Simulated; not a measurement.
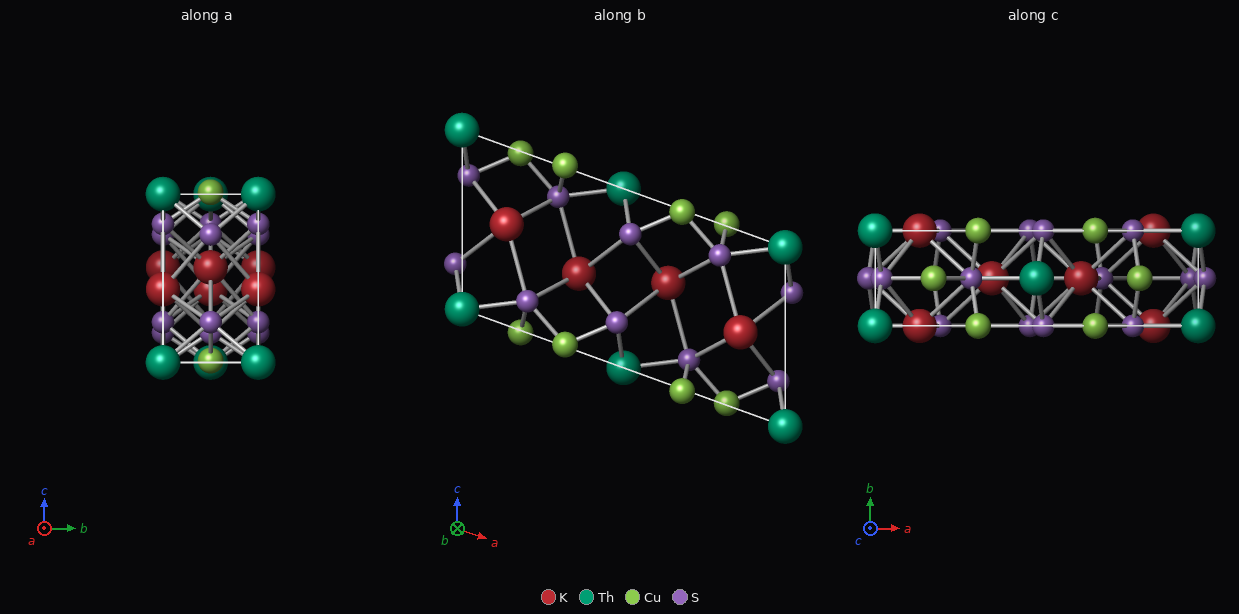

An orthographic ball-and-stick view of the structure, along the a axis, along the b axis and along the c axis. The parallelepiped is the conventional unit cell.

Lattice: a = 14.96 Å, b = 4.15 Å, c = 7.80 Å, α = 90.00°, β = 109.95°, γ = 90.00°.

Bonding distances used: Cu–S up to 3.08 Å, K–S up to 4.00 Å, S–Th up to 3.62 Å (cut-off distances).

The composition is K2ThCu2S4.

### Which of the Bravais lattices applies?

Base-centred monoclinic.

### What is the Hermann-Mauguin symbol of the space group?

C2/m (No. 12), with K on 4i, Th on 2a, Cu on 4i, S on 4i and S on 4i.

### What is the coordination of K?

Seven S at about 3.3 to 3.5 Å. Not all metal-metal contacts are counted.

### How do the bonded atoms link up through the crystal?

With all bonds counted the structure is a three-dimensional framework. Leaving out the bonds to K, what remains is ThCu2S4 layers parallel to (001).

Starting structure: a measured structure from the Crystallography Open Database. Earlier steps of the study may have refined or changed the cell and positions. A calculation with the program used it as input.

At this level of theory the cell isn't at rest (stretched, at -7 GPa and force components up to 0.9 eV/Å), so its distances can differ from those at equilibrium, the more so the softer the solid.

Run time: the PBEsol single point behind this (9 atoms in its input) took 5.1 s (wall time) on 8 threads of Arm Neoverse V2. Launch command: `dft run input.yaml --threads 8 --pin off --max-ram 12288MiB --backend cpu --events-out ev --progress --plain --runs-dir out`. The host was shared with other jobs. The program was a development build.
